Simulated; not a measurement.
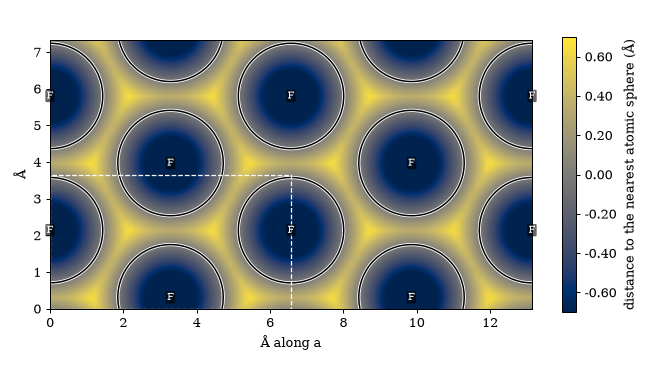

Map of the distance to the nearest atomic sphere in F (Cmce, No. 64), computed on the section z = 0.630 (parallel to a and b; the dashed line is one cell). The black line marks the spheres' surfaces; positive values are empty space; unlabelled circles belong to atoms above or below the section.

Hard-sphere model; van der Waals radii (Alvarez): F 1.46 Å.

Origin of the cell: coordinates from a relaxation with DFT PBEsol, scalar-relativistic, plane waves, PAW.

```cif
data_structure
_symmetry_space_group_name_H-M 'Cmce'
_symmetry_Int_Tables_number 64
_cell_length_a 6.5711
_cell_length_b 3.6605
_cell_length_c 6.6896
_cell_angle_alpha 90.000
_cell_angle_beta 90.000
_cell_angle_gamma 90.000
_cell_volume 160.91
loop_
_atom_site_label
_atom_site_type_symbol
_atom_site_symmetry_multiplicity
_atom_site_Wyckoff_symbol
_atom_site_fract_x
_atom_site_fract_y
_atom_site_fract_z
_atom_site_occupancy
F1 F 8 f 0.00000 0.58540 0.59378 1
```

Where is the largest hole in this section, and how large is it?

At 0.328, 0.585, 0.630 (fractional), where the distance reaches 0.71 Å; it is enclosed by 5 F. It is the largest hole of the crystal.

How much of the crystal lies outside the spheres?

About 46 % of the cell's volume, and 46 % of this section's area.

What can pass through?

The largest sphere that fits anywhere has a diameter of 1.41 Å; the largest that can travel through the crystal, about 1.2 Å.

Run time: the PBEsol cell relaxation behind this (4 atoms in its input) took 4.5 s of wall time on one thread (processor not recorded). The program was a development build.
